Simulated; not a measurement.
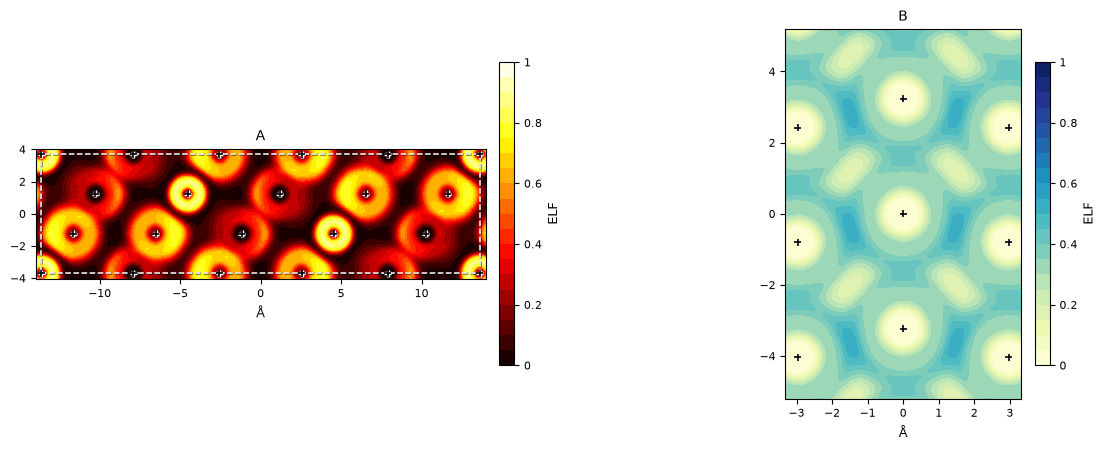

The electron localisation function of 2 systems, each on a plane through atoms (crosses mark nuclei in the plane).

All numbers below come from an electronic-structure code, DFT PBE, scalar-relativistic, plane waves, PAW.

System 1: Sn, the (100) plane of the conventional cell. Space group I4₁/amd; a structure from a database of computed crystals, not necessarily the ambient phase.

```
Sn
1.0
     5.92863    0.00000    0.00000
     0.00000    5.92863    0.00000
     0.00000    0.00000    3.23269
Sn
4
Direct
  0.00000 0.50000 0.25000
  0.50000 0.00000 0.75000
  0.00000 0.00000 0.00000
  0.50000 0.50000 0.50000
```

System 2: SrSn2As2, the (110) plane of the conventional cell. Space group R-3m; started from the database_160 prototype, which need not be the ambient phase.

**Match each panel to its system.**

Panel A is system 2, SrSn2As2: the plane holds Sr, Sn and As. Sn–As (2.82 Å): the ELF peaks at about 0.70 in the valence shell of As, 1.1 Å from its nucleus, and is about 0.55 at the midpoint. Panel B is system 1, Sn: the plane holds Sn. Sn–Sn (3.07 Å): the ELF reaches about 0.55 near the midpoint.

Of two timed runs behind this (PBE cell relaxation; inputs of 2 to 5 atoms), the shorter needed 90 s of wall time and the longer 13 min, on one thread of Arm Neoverse V2 or Intel Xeon Platinum 8259CL (Skylake/Cascade Lake). The hosts were shared, so the times are rough. The program was a development build.
